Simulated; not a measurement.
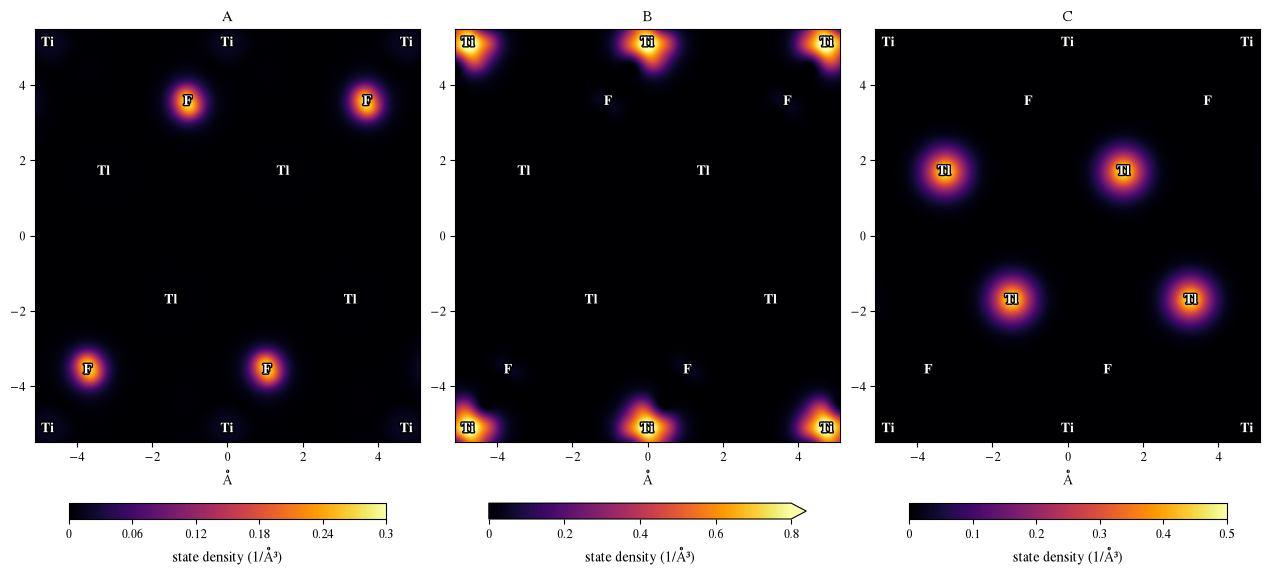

TiTl$_{2}$F$_{6}$: densities of the states in three energy windows, on the (110) plane of the conventional cell.

Space group P-3m1; the calculation finds a residual pressure of about 4 GPa at this fixed cell. Effective Hubbard U: 4.0 eV on Ti d. Spin-orbit coupling, left out here, splits and shifts the levels of such heavy elements, by tenths of an eV up to several eV. The cell comes from a database of computed structures, not from a measurement.

Theory: DFT PBE+U, scalar-relativistic, plane waves, PAW.

In a PAW calculation such maps are meaningful between the atoms, not at the nuclei.

Q: Match the panels to the energy ranges (zero at the valence-band maximum): −8.11 to −7.88 eV, −3.0 to −1.5 eV and +4.11 to +4.39 eV.

A: Panel A: −3.0 to −1.5 eV, the middle third of the upper valence band, mainly F 2p (95 %).
Panel B: +4.11 to +4.39 eV, a separate group of bands, mainly Ti 3d (85 %) and F 2p (15 %).
Panel C: −8.11 to −7.88 eV, a separate group of bands, mainly Tl 5d (over 95 %).
The characters are Löwdin shares on a minimal set of atomic orbitals.

Of two timed runs behind this (inputs of 9 atoms), the shorter needed 17 s of wall time and the longer 75 s, on 2 threads of Arm Neoverse N1. Launch command: `dft run input.yaml --threads 2 --pin off --max-ram 4096MiB --backend cpu --events-out ev --progress --plain --runs-dir out`. The hosts were shared, and the program was a development build.
